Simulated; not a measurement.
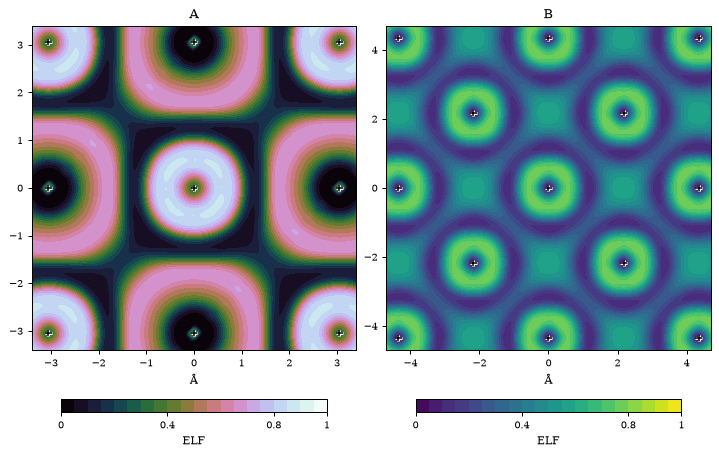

The electron localisation function of 2 systems, each on a plane through atoms (crosses mark nuclei in the plane).

The calculation used DFT r2SCAN, scalar-relativistic, plane waves, PAW.

System 1: Nb, the (100) plane of the conventional cell. Space group Fm-3m; changed on purpose from its base cell (volume × 1.10); computed pressure about −14 GPa in this cell; computed without spin polarisation.

```
CELL_PARAMETERS angstrom
4.34884 0.00000 0.00000
0.00000 4.34884 0.00000
0.00000 0.00000 4.34884
ATOMIC_POSITIONS crystal
Nb 0.00000 0.00000 0.00000
Nb 0.50000 0.50000 0.00000
Nb 0.50000 0.00000 0.50000
Nb 0.00000 0.50000 0.50000
```

System 2: YTe, the (001) plane of the conventional cell. Space group Fm-3m; changed on purpose from its base cell (volume × 0.97); computed pressure about 2 GPa in this cell; computed without spin polarisation.

```xyz
8
Lattice="6.1020 0.0000 0.0000 0.0000 6.1020 0.0000 0.0000 0.0000 6.1020" Properties=species:S:1:pos:R:3 pbc="T T T"
Y     3.0510    0.0000    0.0000
Y     0.0000    3.0510    0.0000
Y     0.0000    0.0000    3.0510
Y     3.0510    3.0510    3.0510
Te    0.0000    0.0000    0.0000
Te    3.0510    3.0510    0.0000
Te    3.0510    0.0000    3.0510
Te    0.0000    3.0510    3.0510
```

Match each panel to its system.

Panel A is system 2, YTe: the plane holds Y and Te. Y–Te (3.05 Å): the ELF peaks at about 0.70 in the valence shell of Te, 1.3 Å from its nucleus, and is about 0.40 at the midpoint. Panel B is system 1, Nb: the plane holds Nb. Nb–Nb (3.08 Å): the ELF is about 0.25 at the midpoint; no shared electron pair shows on this line.

Timing: of two timed runs behind this (r2SCAN single point), the shorter took 6.6 s of wall time and the longer 14 s, on one thread of Arm Neoverse V1. Launch command: `dft run input.yaml --threads 1 --pin off --max-ram 2560MiB --backend cpu --events-out ev --progress --plain --runs-dir out`. The hosts were shared, and the program was a development build.
